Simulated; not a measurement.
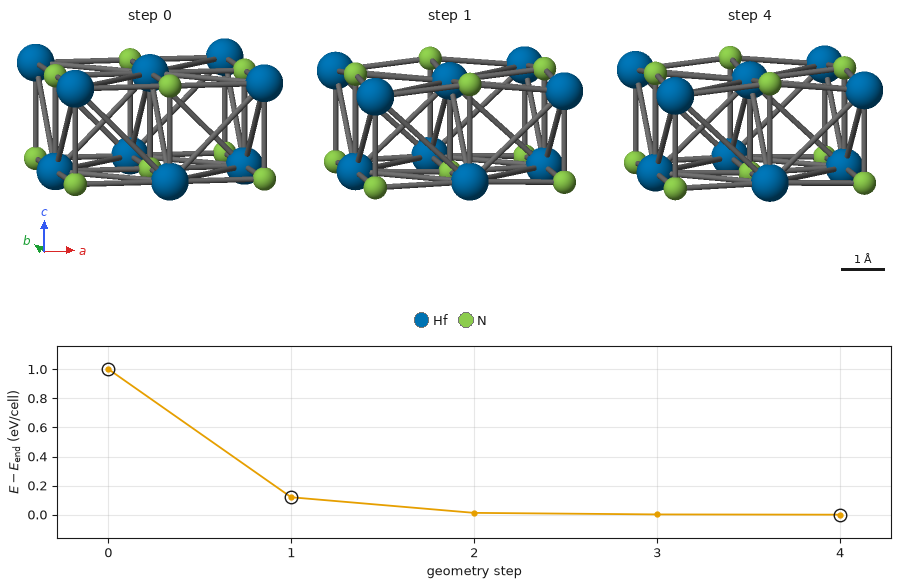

Frames of a constrained relaxation of a slab of composition HfN (cut from the Fm-3m phase), marked on the history of the run. A ball-and-stick model of the atoms within 4.2 Å of the atom that moves most (axes of the 1 × 2 repeat of the cell, outlined in the plane, without the vacuum (origin shifted)), seen slightly off an axis.

Case: flat (0 0 1) slab. 12 atoms are held fixed.

The calculation used an electronic-structure code, DFT PBEsol, scalar-relativistic, plane waves, PAW. Settings: plane-wave cutoff 420 eV; k-point mesh 3 × 8 × 1; occupations gaussian; smearing width 0.1 eV; no spin polarisation; dipole correction; atoms relaxed in a fixed cell; force threshold 0.02 eV/Å; at most 45 steps.

> Describe the path.

The largest moves, 0.17 Å, are those of Hf atoms. Largest moves by element: Hf 0.17 Å, N 0.10 Å. The cell doesn't change. Among the contacts that change: Hf–Hf 3.183 → 3.087 Å, Hf–N 2.251 → 2.334 Å, Hf–N 2.251 → 2.180 Å, Hf–N 2.251 → 2.262 Å. After 4 geometry steps the energy has fallen by 1.002 eV per cell of the calculation. Largest force component left free by the constraints: 1.5 eV/Å at the start, 0.0051 eV/Å at the end. The run took 5.8 min on 4 threads of Intel(R) Xeon(R) 6975P-C (Granite Rapids) (shared host), peak memory 7.5 GiB. From step 0 to 1: Hf atoms move most (0.19 Å), energy −0.882 eV per cell of the calculation. From step 1 to 4: Hf atoms move most (0.03 Å), energy −0.120 eV per cell of the calculation.
